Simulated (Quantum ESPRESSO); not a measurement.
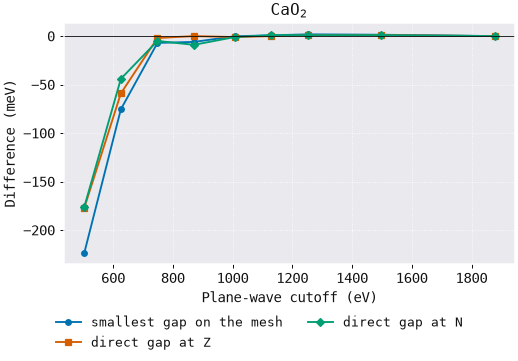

Gaps of CaO2, space group P1 (No. 1), 3 atoms in the cell, atoms moved at random, drawn with an rms of 0.1 Å (a = 4.08 Å, b = 4.08 Å, c = 4.08 Å, α = 132.60°, β = 132.60°, γ = 69.28°) as the plane-wave cutoff is raised, all else fixed. The plot shows differences from the last run. In reduced coordinates of the cell that was run, Z is (0.5, 0.5, −0.5) and N is (0, 0.5, 0). Method: r2SCAN, PseudoDojo 0.5 SR PBE stringent, no spin polarisation, no spin-orbit coupling, 4×4×4 k mesh, cold smearing of 0.14 eV (Quantum ESPRESSO).

Question: How well are these gaps converged with the plane-wave cutoff?

Answer: The smallest gap on the mesh starts −223 meV from the last run and stays within 10 meV of it from 748.3 eV on. The direct gap at Z starts −177 meV from the last run and stays within 10 meV of it from 748.3 eV on. The direct gap at N starts −176 meV from the last run and stays within 10 meV of it from 748.3 eV on. The approach isn't monotonic.

```
plane-wave cutoff  smallest gap on the mesh (eV)  direct gap at Z (eV)  direct gap at N (eV)
         503.4 eV                          3.466                 3.620                 3.696
         625.9 eV                          3.614                 3.738                 3.828
         748.3 eV                          3.682                 3.795                 3.867
         870.8 eV                          3.683                 3.797                 3.863
          1007 eV                          3.689                 3.796                 3.871
          1129 eV                          3.690                 3.797                 3.873
          1252 eV                          3.691                 3.798                 3.873
          1497 eV                          3.690                 3.798                 3.873
          1878 eV                          3.689                 3.797                 3.872
```

The k mesh is coarse (spacing up to 0.68 Å⁻¹), so the values aren't converged. A meta-GGA on potentials with a model core is unreliable. The potentials were made for another functional. LDA, GGA and most meta-GGA functionals understate gaps. The cell comes from a database of computed structures, and whether it is the stable form of this composition wasn't checked.

Time and hardware: 9 timed runs behind this (r2SCAN single point; inputs of 3 atoms) took 36 s to 5 min of wall time each (median 2.4 min), on one thread of Arm Neoverse V1. Launch command: `OMP_NUM_THREADS=1 pw.x -in pw.in > pw.out`. The hosts were shared with other jobs, which can slow a run. Quantum ESPRESSO was version 7.5.
